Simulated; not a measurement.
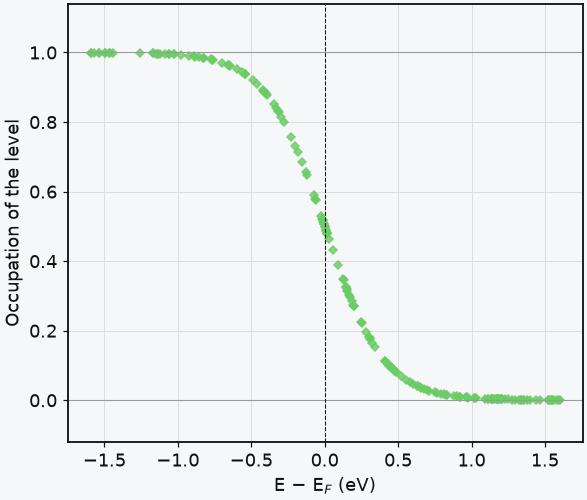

Occupations of the one-electron levels of the k mesh against their energy, from a run on TaS$_{2}$, space group P-3m1, 3 atoms in the cell, with the program.

### Name the smearing function and its width.

Fermi-Dirac smearing with a width of 0.2 eV. The occupations stay between 0 and 1 and have long exponential tails; the slope at the Fermi level is 1/(4 × width).

### Is that width safe?

It is wide: energies, forces and moments pick up smearing errors, and small gaps get partly filled, so it should be reduced or extrapolated to zero width.

Timing: the run behind this (3 atoms in its input) took 8.1 s of wall time on one thread of Arm Neoverse V2. The host was shared, so the time is rough. The program was a development build.
